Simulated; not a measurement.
TaN: several calculations on one system

**1. A change**

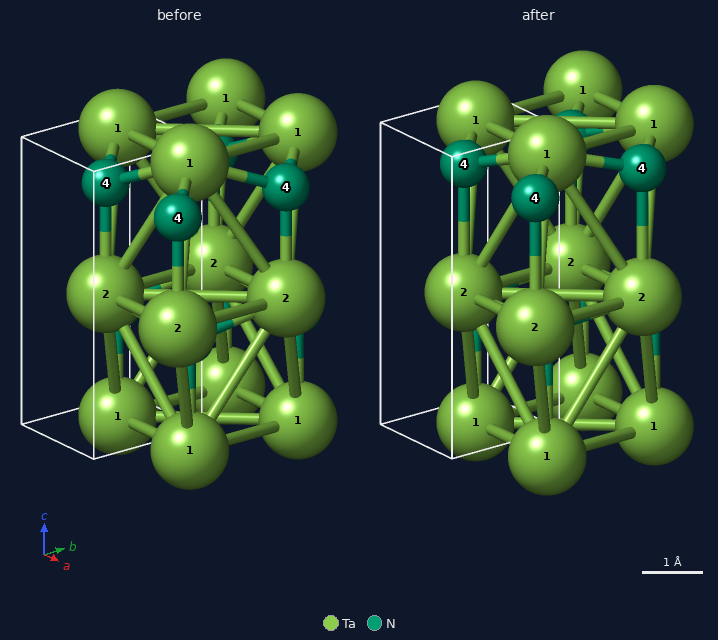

Left: a symmetric starting cell of TaN. Right: the same structure after one change, at the same scale. Style: ball-and-stick. Shown: the cell of the calculation, repeated 2 × 2 × 1 with one cell outlined, slightly off an axis.

The calculation used DFT PBEsol, scalar-relativistic, plane waves, PAW. Set-up: plane-wave cutoff 420 eV; k-point mesh 15 × 15 × 8; occupations gaussian; smearing width 0.1 eV; no spin polarisation.

Question: What distinguishes the right structure from the left one?

Answer: The cell is strained by +5.0 % along c and −1.0 % across it (volume +3.0 %) and atoms are displaced by 0.11 Å relative to the cell. No relaxation follows. The starting cell wasn't computed here and needn't be at equilibrium, so the pressure needn't be due to the change alone.

Question: What does the change do?

Answer: The pressure is 131.4 GPa (not all of it need come from the change, since the unchanged cell can be under pressure at this level too). The principal stresses (compression positive) are 35.3 GPa along c and 179.4 GPa across it. The largest forces, 4.9 eV/Å, act on Ta and N. The forces point straight back along the displacements (cosine −1.00). Some distances before and after: N–Ta 1.902 → 2.208 Å, Ta–Ta 3.033 → 3.126 Å, N–Ta 1.850 → 1.786 Å, Ta–Ta 3.050 → 3.020 Å. The space group stays P6_3mc (No. 186).

**2. Distortion**

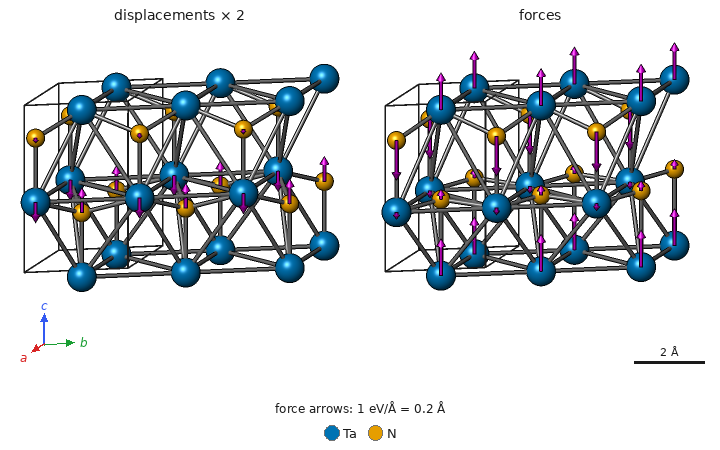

Left: a symmetric starting cell of TaN, with purple arrows for the displacements applied to it (without the part that the change of the cell carries along). Right: the displaced structure with the computed forces. Besides, the cell is strained by −0.7 % along c and −3.7 % across it (volume −7.9 %). A ball-and-stick model of the cell of the calculation, repeated 2 × 3 × 1 with one cell outlined, seen slightly off an axis.

The calculation used DFT PBEsol, scalar-relativistic, plane waves, PAW. Set-up: plane-wave cutoff 420 eV; k-point mesh 15 × 15 × 8; occupations gaussian; smearing width 0.1 eV; no spin polarisation.

Q: Where do the forces point?

A: Atoms are displaced by up to 0.38 Å (root mean square over those that move 0.25 Å) relative to the cell. No relaxation follows. The starting cell wasn't computed here and needn't be at equilibrium, so the pressure needn't be due to the change alone. The pressure is 204.8 GPa (not all of it need come from the change, since the unchanged cell can be under pressure at this level too). The principal stresses (compression positive) are 81.6 GPa along c and 266.4 GPa across it. The largest force is 6 eV/Å, on an N atom. The forces point along the displacements, not back (cosine 0.35). Near-neighbour distances before and after: N–Ta 1.902 → 2.121 to 2.256 Å, Ta–Ta 3.033 → 2.722 to 3.252 Å, N–Ta 1.850 → 1.700 to 1.817 Å, Ta–Ta 3.050 → 2.937 Å. The space group (tolerance 0.01 Å) goes from P6_3mc (No. 186) to P3m1 (No. 156).

**3. Distortion**

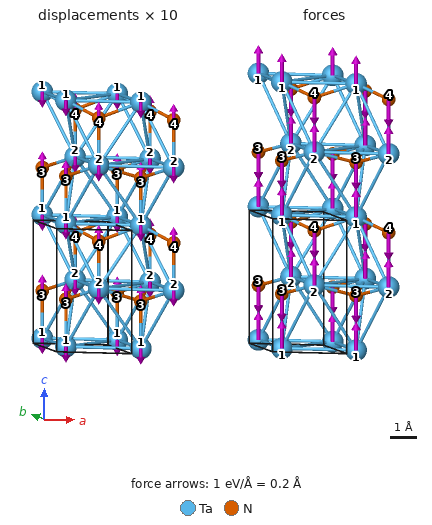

Left: a symmetric starting cell of TaN, with purple arrows for the displacements applied to it (without the part that the change of the cell carries along). Right: the displaced structure with the computed forces. Besides, the cell is strained by +8.1 % along c and −0.9 % across it (volume +6.3 %). Style: ball-and-stick. Shown: the cell of the calculation, repeated 2 × 2 × 2 with one cell outlined, slightly off an axis.

These are results of an electronic-structure code, DFT PBEsol, scalar-relativistic, plane waves, PAW, not measurements. Settings: plane-wave cutoff 420 eV; k-point mesh 15 × 15 × 8; occupations gaussian; smearing width 0.1 eV; no spin polarisation.

Q: How do the forces relate to the distortion?

A: Atoms are displaced by 0.06 Å relative to the cell: N3 0.06 Å along +c, Ta2 0.06 Å along −c. No relaxation follows. The starting cell wasn't computed here and needn't be at equilibrium, so the pressure needn't be due to the change alone. Some distances before and after: N–Ta 1.902 → 2.186 Å, Ta–Ta 3.033 → 3.191 Å, N–Ta 1.850 → 1.812 Å, Ta–Ta 3.050 → 3.024 Å. The space group stays P6_3mc (No. 186). The pressure is 108.1 GPa (not all of it need come from the change, since the unchanged cell can be under pressure at this level too). The principal stresses (compression positive) are 37.7 GPa along c and 143.3 GPa across it. The largest forces, 5.7 eV/Å, act on Ta1, Ta2, N3 and N4; on Ta1 it points along +c. The forces point straight back along the displacements (cosine −1.00).

Run times: 3 timed runs behind this (PBEsol single point; inputs of 4 atoms) took 15 to 17 s of wall time each, on one thread (processor not recorded). The program was a development build.
